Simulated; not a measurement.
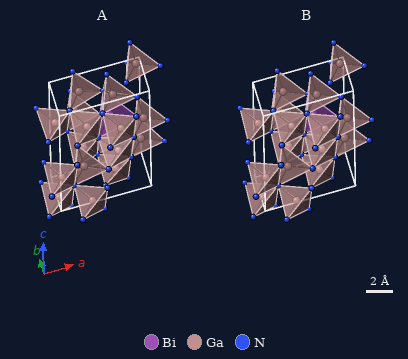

Two geometries of a defect cell of composition Ga₁₇BiN₁₈, drawn at one scale. One is the start of a relaxation, the other its converged end. A polyhedral model of the cell of the calculation (origin shifted), seen from a free direction.

These are results of DFT PBEsol, scalar-relativistic, plane waves, PAW, not measurements. (plane-wave cutoff 420 eV; k-point mesh 2 × 2 × 2; occupations gaussian; smearing width 0.02 eV; mesh shifted by (0.5, 0.5, 0.5); no spin polarisation; atoms relaxed in a fixed cell; force threshold 0.03 eV/Å; at most 40 steps)

> Which geometry has the lower energy?

Structure A is the relaxed one. An N atom moves most: 0.39 Å along [−1 −1 −1]. By element the largest moves are N 0.39 Å, Ga 0.09 Å, Bi 0.03 Å. The cell stays as it was. Near-neighbour distances that change, for instance: Bi–N 1.953 → 2.304 Å, Bi–N 1.946 → 2.243 Å, Ga–N 1.946 → 1.889 Å, Ga–N 1.946 → 1.912 Å. Bond angles that change, for instance: N–Ga–N 109.2° → 100.0°, Bi–N–Ga 109.2° → 100.3°, Bi–N–Ga 109.8° → 101.1°. Over 4 accepted moves (5 points after the start) the energy falls by 3.624 eV per cell of the calculation. The largest force component goes from 5.7 to 0.024 eV/Å. 1 step only repeated the SCF at the same geometry.

Limits of the set-up: the periodic images lie only 7.6 Å apart, so the values are limited by the cell's size.

Time and hardware: the PBEsol relaxation behind this (36 atoms in its input) took 32 s of wall time on 8 threads of Arm Neoverse V2, with a peak memory of 1.2 GiB. Command: `dft run input.yaml --threads 8 --pin off --max-ram 16384MiB --backend cpu --events-out ev --progress --plain --runs-dir out`. The host was shared, and the program was a development build.
